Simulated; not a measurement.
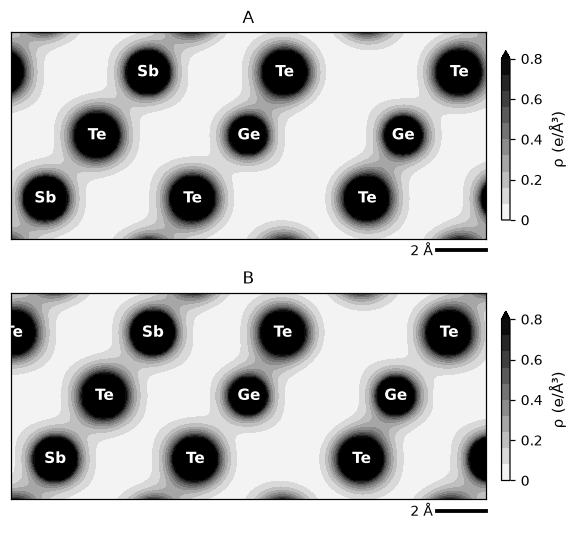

Ge2Sb2Te5. The valence charge density (pseudo) of two cells that differ in size and shape, on the (110) plane of each (indices in the axes of the calculation cell), at one length scale and on one colour scale: A has 35.8 Å³ an atom and B 34.1.

Space group P-3m1; a point of a scan over the structure, not its minimum; a cell that goes back to a database of computed crystals (as listed there, or changed since), not necessarily the ambient phase; PAW files of the earlier set (soft_1).

All numbers below come from DFT PBE, scalar-relativistic, plane waves, PAW.

Core electrons are frozen (PAW), and the valence fields are smoothed inside the atomic spheres.

The larger cell:

```yaml
crystal:
  lattice:
    - [4.46300, 0.00000, 0.00000]
    - [-2.23150, 3.86507, 0.00000]
    - [0.00000, 0.00000, 18.68940]
  atoms:
    - { symbol: Ge, position: [0.00000, 0.00000, 0.33147] }
    - { symbol: Ge, position: [0.00000, 0.00000, 0.66853] }
    - { symbol: Sb, position: [0.33333, 0.66667, 0.11216] }
    - { symbol: Sb, position: [0.66667, 0.33333, 0.88784] }
    - { symbol: Te, position: [0.00000, 0.00000, 0.00000] }
    - { symbol: Te, position: [0.33333, 0.66667, 0.79136] }
    - { symbol: Te, position: [0.66667, 0.33333, 0.20864] }
    - { symbol: Te, position: [0.33333, 0.66667, 0.40975] }
    - { symbol: Te, position: [0.66667, 0.33333, 0.59025] }
```

The smaller cell: a = 4.463 Å, b = 4.463 Å, c = 17.785 Å, α = 90.00°, β = 90.00°, γ = 120.00°.

Question: What changes from the larger cell to the smaller?

Answer: From the larger cell to the smaller, one Sb–Te contact goes from 3.32 to 3.26 Å, and the density at its midpoint from 0.18 to 0.2 e/Å³; Ge–Te goes from 2.96 to 2.93 Å; the pressure goes from −4.3 to −3.0 GPa.

Cost: of two timed runs behind this (PBE single point; inputs of 9 atoms), the shorter took 46 s of wall time and the longer 49 s, on 2 threads of Arm Neoverse N1. Launch command: `dft run input.yaml --threads 2 --pin off --max-ram 4096MiB --backend cpu --events-out ev --progress --plain --runs-dir out`. The hosts were shared, so the times are rough. The program was a development build.
